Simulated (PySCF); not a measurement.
# Band-structure run of Ta

Ta (1 atom in the cell), computed with Kohn-Sham DFT of a periodic cell in Gaussian orbitals, r2SCAN, DZVP-MOLOPT-SR/GTH-PBE, no spin polarisation (PySCF 2.14.0).

The structure derives from an entry of the Crystallography Open Database.

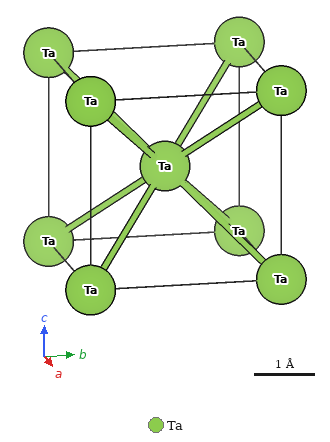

Fig. 1: The input geometry (ball-and-stick view of the cell 2 times as large as that of the calculation, set on its symmetry axes, seen slightly off an axis). An atom can appear more than once, as a periodic image. Near neighbours in the periodic cell (some may lie outside the picture): Ta has 8 Ta at 2.86 Å.

Input
```python
import json
import numpy as np
from pyscf.pbc import gto, scf, dft, df

cell = gto.Cell()
cell.basis = 'DZVP-MOLOPT-SR-GTH-q13'
cell.pseudo = 'GTH-PBE-q13'
cell.fromfile('Ta.cif')
cell.ke_cutoff = 88  # hartree
cell.exp_to_discard = 0.02
cell.precision = 1e-08
cell.space_group_symmetry = True
cell.symmorphic = False
cell.max_memory = 5880  # MB
cell.verbose = 4
cell.build()

res = {}
kpts = cell.make_kpts([4, 4, 4], space_group_symmetry=True, time_reversal_symmetry=True)
cell.space_group_symmetry = False  # the mesh holds the operations; no search on the supercells of the integral code
mf = dft.KRKS(cell, kpts, xc='r2scan')
mf = mf.multigrid_numint()
mf = mf.smearing(sigma=0.00183747, method='fermi')  # hartree
mf.conv_tol = 1e-07
mf.max_cycle = 60

mf.kernel()
res.update(converged=bool(mf.converged), e_tot=mf.e_tot, nelec=cell.nelectron, nao=cell.nao, mesh=list(map(int, cell.mesh)), a=cell.lattice_vectors().tolist(), coords=cell.atom_coords().tolist(),
           mo_energy=[np.real(x).tolist() for x in mf.mo_energy], mo_occ=[np.real(x).tolist() for x in mf.mo_occ])
res.update(e_free=mf.e_free, e_zero=mf.e_zero)
res.update(kpts=kpts.kpts_scaled_ibz.tolist(), weights=kpts.weights_ibz.tolist())
res['parts'] = {k: float(np.real(v)) for k, v in mf.scf_summary.items() if np.isscalar(v)}
json.dump(res, open('results.json', 'w'))
if not mf.converged:
    raise SystemExit('SCF not converged')

print('levels (eV)')
for i, kp in enumerate(res['kpts'][:40]):
    print('k %7.4f %7.4f %7.4f  ' % tuple(kp), ' '.join('%.3f' % (x * 27.211386) for x in res['mo_energy'][i][:12]))

mf = mf.to_khf()  # unfold to the whole mesh
kpts = mf.kpts
# Mulliken populations
dm, s = np.asarray(mf.make_rdm1()), np.asarray(mf.get_ovlp())
sites = cell.aoslice_by_atom()[:, 2:]
tot = np.einsum('kij,kji->i', dm, s).real / len(kpts)
res['mulliken'] = [cell.atom_charge(i) - tot[a0:a1].sum() for i, (a0, a1) in enumerate(sites)]
print('Mulliken charges', np.round(res['mulliken'], 5))

scaled = np.array([[0.0, 0.0, 0.0], [0.0625, -0.0625, 0.0625], [0.125, -0.125, 0.125], [0.1875, -0.1875, 0.1875], [0.25, -0.25, 0.25], [0.3125, -0.3125, 0.3125], [0.375, -0.375, 0.375], [0.4375, -0.4375, 0.4375], [0.5, -0.5, 0.5], [0.4, -0.4, 0.5], [0.3, -0.3, 0.5], [0.2, -0.2, 0.5], [0.1, -0.1, 0.5], [0.0, 0.0, 0.5], [0.0, 0.0, 0.4], [0.0, 0.0, 0.3], [0.0, 0.0, 0.2], [0.0, 0.0, 0.1], [0.0, 0.0, 0.0], [0.03125, 0.03125, 0.03125], [0.0625, 0.0625, 0.0625], [0.09375, 0.09375, 0.09375], [0.125, 0.125, 0.125], [0.15625, 0.15625, 0.15625], [0.1875, 0.1875, 0.1875], [0.21875, 0.21875, 0.21875], [0.25, 0.25, 0.25], [0.28125, 0.15625, 0.28125], [0.3125, 0.0625, 0.3125], [0.34375, -0.03125, 0.34375], [0.375, -0.125, 0.375], [0.40625, -0.21875, 0.40625], [0.4375, -0.3125, 0.4375], [0.46875, -0.40625, 0.46875], [0.5, -0.5, 0.5], [0.25, 0.25, 0.25], [0.1875, 0.1875, 0.3125], [0.125, 0.125, 0.375], [0.0625, 0.0625, 0.4375], [0.0, 0.0, 0.5]])  # GHNGPH,PN
e_kn = mf.get_bands(cell.get_abs_kpts(scaled))[0]
res.update(band_k=np.asarray(scaled).tolist(), bands=np.asarray(e_kn).real.tolist())
for kp, e in zip(scaled, np.asarray(e_kn).real):
    print('k %7.4f %7.4f %7.4f  ' % tuple(kp), ' '.join('%8.3f' % (x * 27.211386) for x in e[:13]))
res['done'] = True
json.dump(res, open('results.json', 'w'))
```

File Ta.cif
```
data_Ta
_cell_length_a 2.86010086
_cell_length_b 2.86010086
_cell_length_c 2.86010086
_cell_angle_alpha 109.47122063
_cell_angle_beta 109.47122063
_cell_angle_gamma 109.47122063
_space_group_name_H-M_alt 'P1'
_space_group_name_Hall 'P 1'
_space_group_IT_number 1
loop_
_space_group_symop_operation_xyz
'x,y,z'
loop_
_atom_site_label
_atom_site_type_symbol
_atom_site_symmetry_multiplicity
_atom_site_Wyckoff_symbol
_atom_site_fract_x
_atom_site_fract_y
_atom_site_fract_z
_atom_site_occupancy
Ta1 Ta 1 a 0.0000000000 0.0000000000 0.0000000000 1
```

Launch command:
```bash
OMP_NUM_THREADS=4 python -u run.py > log
```

What the program printed
```
UserWarning: Electron number 13 and spin 0 are not consistent in cell

  warnings.warn('Electron number %d and spin %d are not consistent '
Discarded 0 diffused primitive functions, 0 contracted functions
time reversal: False
k-points in IBZ                         weights
  0:  0.000000,  0.000000,  0.000000    1/64
  1:  0.500000,  0.500000, -0.000000    6/64
  2:  0.500000,  0.500000,  0.500000    1/64
  3:  0.750000,  0.250000,  0.000000    12/64
  4:  0.750000,  0.500000,  0.500000    12/64
  5:  0.750000,  0.750000,  0.250000    6/64
  6:  0.750000,  0.750000,  0.500000    24/64
  7:  0.750000,  0.750000,  0.750000    2/64

******** <class 'pyscf.pbc.scf.smearing.SmearingKsymAdaptedKRKS'> ********
method = SmearingKsymAdaptedKRKS
initial guess = minao
damping factor = 0
level_shift factor = 0
DIIS = <class 'pyscf.scf.diis.CDIIS'>
diis_start_cycle = 1
diis_space = 8
diis_damp = 0
SCF conv_tol = 1e-07
SCF conv_tol_grad = None
SCF max_cycles = 60
direct_scf = True
direct_scf_tol = 1e-13

******** PBC SCF flags ********
N kpts (BZ) = 64
N kpts (IBZ) = 8
Exchange divergence treatment (exxdiv) = ewald
    madelung (= occupied orbital energy shift) = 0.14578080374941893
    Total energy shift due to Ewald probe charge = -1/2 * Nelec*madelung = -0.947575224371
DF object = <pyscf.pbc.df.fft.FFTDF object>
XC functionals = r2scan
small_rho_cutoff = 0
Uniform grid, mesh = [25 25 25]
Set gradient conv threshold to 0.000316228
nelec by numeric integration = 13.000007285960717
init E= -58.8160628024315
    sigma = 0.00183747  Optimized mu = 0.705018432655  entropy = 0.273126126916
nelec by numeric integration = 13.000000000600831
    Total E(T) = -58.2195705942842  Free energy = -58.2200724553486  E0 = -58.2198215248164
cycle= 1 E= -58.2195705942842  delta_E= 0.596  |g|= 0.618  |ddm|= 11.2
    sigma = 0.00183747  Optimized mu = 0.665862121601  entropy = 0.255067436185
nelec by numeric integration = 13.000000000530378
    Total E(T) = -58.2341729214051  Free energy = -58.234641600167  E0 = -58.234407260786
cycle= 2 E= -58.2341729214051  delta_E= -0.0146  |g|= 0.297  |ddm|= 6.84
    sigma = 0.00183747  Optimized mu = 0.679408378835  entropy = 0.255476402469
nelec by numeric integration = 13.000000000566818
    Total E(T) = -58.2391406783446  Free energy = -58.2396101085699  E0 = -58.2393753934572
cycle= 3 E= -58.2391406783446  delta_E= -0.00497  |g|= 0.00473  |ddm|= 2.29
    sigma = 0.00183747  Optimized mu = 0.679086568459  entropy = 0.255446911191
nelec by numeric integration = 13.000000000567153
    Total E(T) = -58.2391418753874  Free energy = -58.2396112514233  E0 = -58.2393765634053
cycle= 4 E= -58.2391418753874  delta_E= -1.2e-06  |g|= 4.41e-05  |ddm|= 0.0235
    sigma = 0.00183747  Optimized mu = 0.679088626948  entropy = 0.255445624827
nelec by numeric integration = 13.000000000567157
    Total E(T) = -58.2391418780845  Free energy = -58.2396112517567  E0 = -58.2393765649206
cycle= 5 E= -58.2391418780845  delta_E= -2.7e-09  |g|= 4.17e-06  |ddm|= 0.000379
    sigma = 0.00183747  Optimized mu = 0.679088838421  entropy = 0.255445619772
```

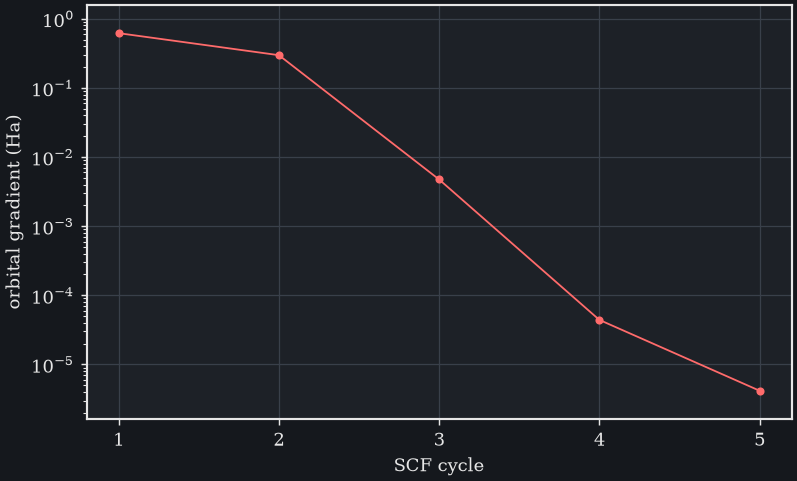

Fig. 2: Convergence of the self-consistent field: orbital gradient against the SCF cycle. The residual falls at every step.

```
nelec by numeric integration = 13.00000000056716
    Total E(T) = -58.2391418780928  Free energy = -58.2396112517558  E0 = -58.2393765649243
Extra cycle  E= -58.2391418780928  delta_E= -8.34e-12  |g|= 2.12e-06  |ddm|= 6.37e-05
converged SCF energy = -58.2391418780928
levels (eV)
k  0.0000  0.0000  0.0000   -50.537 -15.806 -15.806 -15.806 10.144 19.444 19.444 19.444 23.035 23.035 36.324 36.324
k  0.5000  0.5000 -0.0000   -50.408 -17.061 -16.207 -15.814 13.932 16.997 20.022 22.865 23.960 26.818 31.044 33.442
k  0.5000  0.5000  0.5000   -50.313 -16.674 -16.674 -16.674 14.555 14.555 25.844 25.844 25.844 28.339 28.339 28.339
k  0.7500  0.2500  0.0000   -50.473 -16.459 -16.010 -15.810 12.573 18.049 18.462 22.129 22.344 23.189 36.435 36.569
k  0.7500  0.5000  0.5000   -50.361 -16.871 -16.445 -16.257 15.439 16.509 19.760 20.404 26.307 27.125 30.192 33.782
k  0.7500  0.7500  0.2500   -50.417 -16.483 -16.231 -16.231 14.585 17.588 19.907 19.907 21.972 24.070 39.565 39.565
k  0.7500  0.7500  0.5000   -50.408 -16.835 -16.336 -15.938 15.251 17.018 17.915 22.500 23.842 27.309 30.982 34.501
k  0.7500  0.7500  0.7500   -50.399 -16.440 -16.440 -16.440 17.192 17.192 17.192 24.115 24.115 26.176 32.148 32.148
Mulliken charges [-0.]
nelec by numeric integration = 13.00000000056716
k  0.0000  0.0000  0.0000    -50.537  -15.806  -15.806  -15.806   10.144   19.444   19.444   19.444   23.035   23.035   36.324   36.324   36.324
k  0.0625 -0.0625  0.0625    -50.527  -15.877  -15.837  -15.837   10.511   19.382   19.382   19.612   22.394   23.239   36.738   37.056   37.056
k  0.1250 -0.1250  0.1250    -50.500  -16.060  -15.928  -15.928   11.544   19.303   19.303   20.108   20.891   23.750   37.629   39.012   39.012
k  0.1875 -0.1875  0.1875    -50.461  -16.286  -16.066  -16.066   13.032   19.171   19.421   19.421   20.910   24.194   38.643   39.878   40.923
k  0.2500 -0.2500  0.2500    -50.417  -16.483  -16.231  -16.231   14.585   17.588   19.907   19.907   21.972   24.070   39.565   39.565   39.709
k  0.3125 -0.3125  0.3125    -50.376  -16.611  -16.399  -16.399   15.543   16.288   20.855   20.855   23.208   23.893   36.378   36.378   40.753
k  0.3750 -0.3750  0.3750    -50.342  -16.666  -16.543  -16.543   15.333   15.406   22.303   22.303   24.458   25.041   33.105   33.105   41.654
k  0.4375 -0.4375  0.4375    -50.321  -16.676  -16.640  -16.640   14.750   14.822   24.234   24.234   25.452   27.180   30.171   30.171   39.349
k  0.5000 -0.5000  0.5000    -50.313  -16.674  -16.674  -16.674   14.555   14.555   25.844   25.844   25.844   28.339   28.339   28.339   37.507
k  0.4000 -0.4000  0.5000    -50.322  -16.712  -16.631  -16.596   14.818   14.886   23.609   23.628   25.929   28.170   29.280   30.283   39.738
k  0.3000 -0.3000  0.5000    -50.346  -16.811  -16.517  -16.389   15.360   15.836   20.903   21.020   26.159   27.604   29.915   32.679   40.142
k  0.2000 -0.2000  0.5000    -50.376  -16.930  -16.372  -16.123   15.208   17.284   18.792   20.448   26.460   26.499   30.452   34.820   37.321
k  0.1000 -0.1000  0.5000    -50.399  -17.025  -16.253  -15.901   14.339   17.455   18.973   21.837   24.956   26.716   30.870   34.587   36.615
k  0.0000  0.0000  0.5000    -50.408  -17.061  -16.207  -15.814   13.932   16.997   20.022   22.865   23.960   26.818   31.044   33.442   37.439
k  0.0000  0.0000  0.4000    -50.421  -16.950  -16.170  -15.813   13.883   17.180   19.113   22.905   23.744   25.533   32.270   34.084   39.227
k  0.0000  0.0000  0.3000    -50.453  -16.650  -16.071  -15.811   13.231   17.697   18.352   22.560   23.211   23.345   35.049   35.647   43.159
k  0.0000  0.0000  0.2000    -50.493  -16.263  -15.947  -15.808   11.836   18.432   18.771   21.195   22.232   23.088   36.920   37.620   39.796
k  0.0000  0.0000  0.1000    -50.525  -15.935  -15.845  -15.806   10.608   19.138   19.319   19.892   22.582   23.026   36.708   37.202   37.258
k  0.0000  0.0000  0.0000    -50.537  -15.806  -15.806  -15.806   10.144   19.444   19.444   19.444   23.035   23.035   36.324   36.324   36.324
k  0.0312  0.0312  0.0312    -50.530  -15.890  -15.814  -15.814   10.419   19.293   19.293   19.755   22.887   22.887   36.569   36.872   36.872
k  0.0625  0.0625  0.0625    -50.510  -16.110  -15.841  -15.841   11.192   18.828   18.828   20.686   22.703   22.703   37.310   37.795   37.795
k  0.0938  0.0938  0.0938    -50.482  -16.389  -15.889  -15.889   12.330   18.159   18.159   22.220   22.771   22.771   37.680   37.680   38.558
k  0.1250  0.1250  0.1250    -50.452  -16.637  -15.963  -15.963   13.678   17.525   17.525   23.063   23.063   24.269   36.511   36.511   37.033
k  0.1562  0.1562  0.1562    -50.427  -16.782  -16.061  -16.061   15.101   17.095   17.095   23.446   23.446   26.650   33.207   35.131   35.131
k  0.1875  0.1875  0.1875    -50.410  -16.788  -16.181  -16.181   16.423   16.924   16.924   23.795   23.795   28.857   30.538   33.930   33.930
k  0.2188  0.2188  0.2188    -50.401  -16.661  -16.311  -16.311   16.985   16.985   17.250   24.031   24.031   27.030   30.776   32.959   32.959
k  0.2500  0.2500  0.2500    -50.399  -16.440  -16.440  -16.440   17.192   17.192   17.192   24.115   24.115   26.176   32.148   32.148   32.148
k  0.2812  0.1562  0.2812    -50.399  -16.552  -16.552  -16.198   16.536   17.416   17.416   24.017   24.017   26.674   31.507   31.507   34.106
k  0.3125  0.0625  0.3125    -50.397  -16.638  -16.638  -16.017   16.029   17.498   17.498   23.729   23.729   27.562   31.186   31.186   38.024
k  0.3438 -0.0312  0.3438    -50.388  -16.692  -16.692  -15.962   16.114   17.283   17.283   23.411   23.411   28.194   31.194   31.194   41.380
k  0.3750 -0.1250  0.3750    -50.373  -16.714  -16.714  -16.047   16.718   16.718   16.982   23.359   23.359   28.697   31.185   31.185   41.946
k  0.4062 -0.2188  0.4062    -50.353  -16.712  -16.712  -16.233   15.955   15.955   18.639   23.708   23.708   29.166   30.756   30.756   41.812
k  0.4375 -0.3125  0.4375    -50.333  -16.696  -16.696  -16.447   15.232   15.232   20.988   24.409   24.409   29.491   29.893   29.893   42.004
k  0.4688 -0.4062  0.4688    -50.319  -16.680  -16.680  -16.613   14.732   14.732   23.826   25.301   25.301   28.898   28.898   29.259   38.872
k  0.5000 -0.5000  0.5000    -50.313  -16.674  -16.674  -16.674   14.555   14.555   25.844   25.844   25.844   28.339   28.339   28.339   37.507
k  0.2500  0.2500  0.2500    -50.399  -16.440  -16.440  -16.440   17.192   17.192   17.192   24.115   24.115   26.176   32.148   32.148   32.148
k  0.1875  0.1875  0.3125    -50.401  -16.678  -16.406  -16.200   16.561   16.870   17.824   23.902   24.092   27.037   30.500   33.190   33.299
k  0.1250  0.1250  0.3750    -50.404  -16.880  -16.323  -15.997   15.325   16.826   18.690   23.431   24.037   28.798   28.913   33.578   36.213
k  0.0625  0.0625  0.4375    -50.407  -17.014  -16.241  -15.862   14.307   16.930   19.575   23.018   23.982   27.407   30.368   33.437   37.322
k  0.0000  0.0000  0.5000    -50.408  -17.061  -16.207  -15.814   13.932   16.997   20.022   22.865   23.960   26.818   31.044   33.442   37.439
```

Results in brief

```tsv
quantity	value
outcome	converged
space group (tolerance 0.01 Å)	Im-3m (229)
electrons treated	13
free energy	−1584.7806 eV
total energy	−1584.7678 eV
Fermi energy	18.479 eV
gap on the k-point mesh	none (metallic)
hardware	4 threads of Intel Xeon @ 2.50GHz (Skylake/Cascade Lake), 189 GiB of memory available, shared host
wall time	2.5 min (CPU time 8.7 min)
peak memory	4.7 GiB
```

Remarks

Points of doubt noted for this run: coarse mesh. Spin–orbit coupling is left out, which matters for Ta. The k-point mesh is coarse for a cell of this size, so the results may not be converged.
